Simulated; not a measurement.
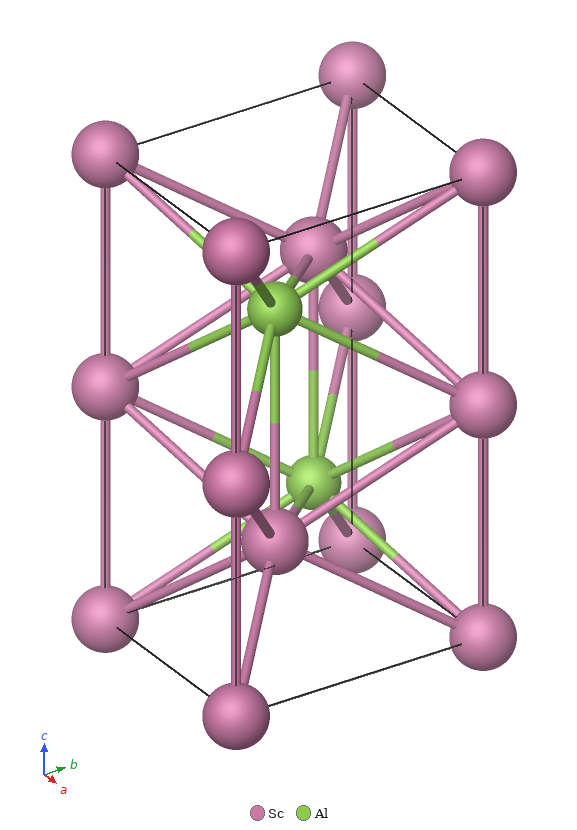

Shown here is a ball-and-stick view of the crystal, taken slightly off an axis. The lines enclose the conventional unit cell; boundary atoms appear with their images. Cell: a = 4.90 Å, b = 4.90 Å, c = 6.16 Å, α = 90.00°, β = 90.00°, γ = 120.00°.

Origin of the cell: a structure listed in the Materials Project. Earlier steps of the study may have refined or changed the cell and positions. It went into a calculation with the program.

Summary of the structure:

Answer. The material is Sc2Al. The lattice is primitive hexagonal and the space group P6_3/mmc (No. 194). The structure is of the kind named Ni₂In type. Counting shared atoms by their share gives 4 Sc, 2 Al, or 6 atoms. Each Al atom is coordinated by eleven Sc at about 2.8 to 3.2 Å. Sc takes two kinds of site: 2a with eight Sc and six Al (about 3.1 to 3.2 Å to Sc, 3.2 Å to Al); 2d with six Sc and five Al (about 3.2 Å to Sc, 2.8 to 3.1 Å to Al). The bonds build a three-dimensional framework.

Method used: DFT PBEsol, scalar-relativistic, plane waves, PAW. It ran with E_cut = 420 eV, a 12×12×6 k-point grid, Gaussian smearing of 0.1 eV, no spin polarisation.

Classify it as metallic or gapped, with the value.

Answer. No gap: in this calculation bands cross the Fermi level.

State the Bader charges by element.

Answer. Sc +1.01 e; Al -2.03 e.

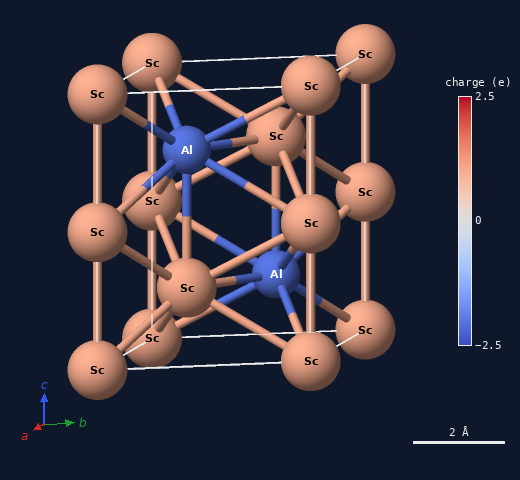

The atoms coloured by those charges. The run's cell of 6 atoms is drawn.

Does the calculation find this structure at rest?

Answer. No. All forces vanish to within 0.01 eV/Å. The pressure is -2.2 GPa, so the cell would contract.

Timing: the PBEsol single point behind this (6 atoms in its input) took 71 s (wall time) on one thread of Intel Xeon 6975P-C (Granite Rapids), with a peak memory of 0.82 GiB. Launch command: `dft run input.yaml --threads 1 --pin off --max-ram 2560MiB --backend cpu --events-out ev --progress --plain --runs-dir out`. The host was shared, and the program was a development build.
